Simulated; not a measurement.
Ge

```cif
data_structure
_symmetry_space_group_name_H-M 'P 1'
_symmetry_Int_Tables_number 1
_cell_length_a 6.6027
_cell_length_b 3.9956
_cell_length_c 14.8413
_cell_angle_alpha 90.000
_cell_angle_beta 90.000
_cell_angle_gamma 90.000
_cell_volume 391.55
loop_
_atom_site_label
_atom_site_type_symbol
_atom_site_fract_x
_atom_site_fract_y
_atom_site_fract_z
_atom_site_occupancy
Ge1 Ge 0.93702 0.00000 0.11141 1
Ge2 Ge 0.93702 0.50000 0.81087 1
Ge3 Ge 0.93702 0.00000 0.57772 1
Ge4 Ge 0.93702 0.50000 0.34456 1
Ge5 Ge 0.43702 0.50000 0.18913 1
Ge6 Ge 0.43702 0.00000 0.88859 1
Ge7 Ge 0.43702 0.50000 0.65544 1
Ge8 Ge 0.43702 0.00000 0.42228 1
Ge9 Ge 0.56298 0.00000 0.11141 1
Ge10 Ge 0.56298 0.50000 0.81087 1
Ge11 Ge 0.56298 0.00000 0.57772 1
Ge12 Ge 0.56298 0.50000 0.34456 1
Ge13 Ge 0.06298 0.50000 0.18913 1
Ge14 Ge 0.06298 0.00000 0.88859 1
Ge15 Ge 0.06298 0.50000 0.65544 1
Ge16 Ge 0.06298 0.00000 0.42228 1
```

Space group Pmma; a cell that goes back to a database of computed crystals (as listed there, or changed since), not necessarily the ambient phase; not relaxed (largest force 1.0 eV/Å).

These are results of DFT r2SCAN, scalar-relativistic, plane waves, PAW, not measurements.

In a PAW calculation such maps are meaningful between the atoms, not at the nuclei.

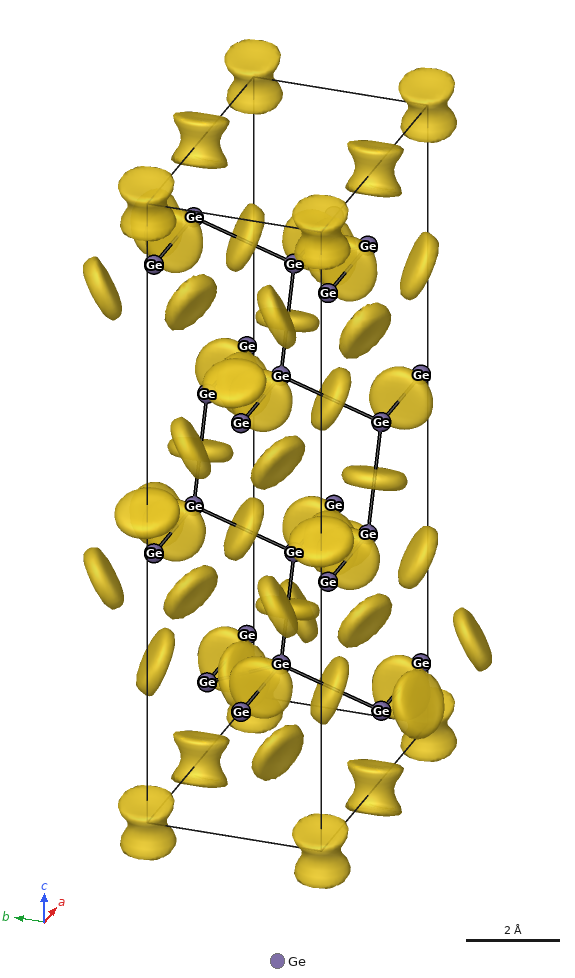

Figure 1. Isosurface of the ELF at 0.65 (yellow), seen at an oblique angle. Core shells and regions of very low density are left out. Sticks mark near contacts.

Q: Identify the bonds, lone pairs and shells in this picture.

A: The ELF exceeds this value in 30 regions between bonded Ge–Ge atoms and two pockets between the atoms, centred on no nucleus (multi-centre or interstitial), counted in one cell of 16 atoms. Any copies at cell faces, edges or corners count once. Profiles from the grid: Ge–Ge (2.45 Å): the ELF peaks at about 0.75 between the atoms.

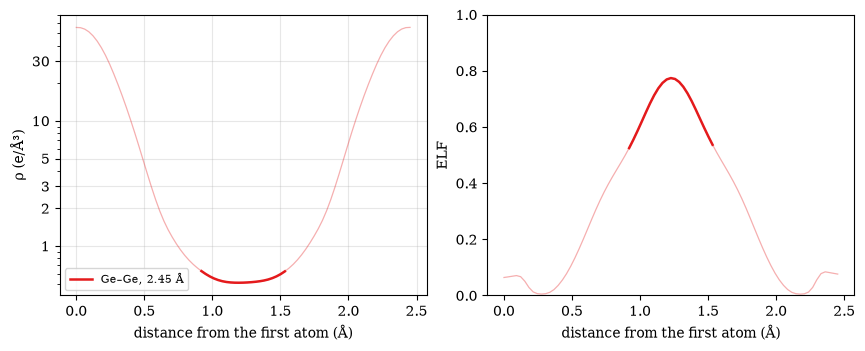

Figure 2. Valence charge density (pseudo) and electron localisation function along straight lines between neighbouring atoms. Thin, pale parts lie inside the atomic spheres.

Q: What can be read from the curves?

A: Ge–Ge (2.45 Å): ρ at the midpoint is about 0.51 e/Å³; the ELF peaks at about 0.75 between the atoms.

Q: Does the calculation give a band gap?

A: It is gapless in this calculation (a metal or semimetal).

Time and hardware: the r2SCAN single point behind this (16 atoms in its input) needed 56 s (wall time) on 2 threads of Intel Xeon 6975P-C (Granite Rapids), with a peak memory of 2.5 GiB. Command: `dft run input.yaml --threads 2 --pin off --max-ram 5120MiB --backend cpu --events-out ev --progress --plain --runs-dir out`. The host was shared, and the program was a development build.
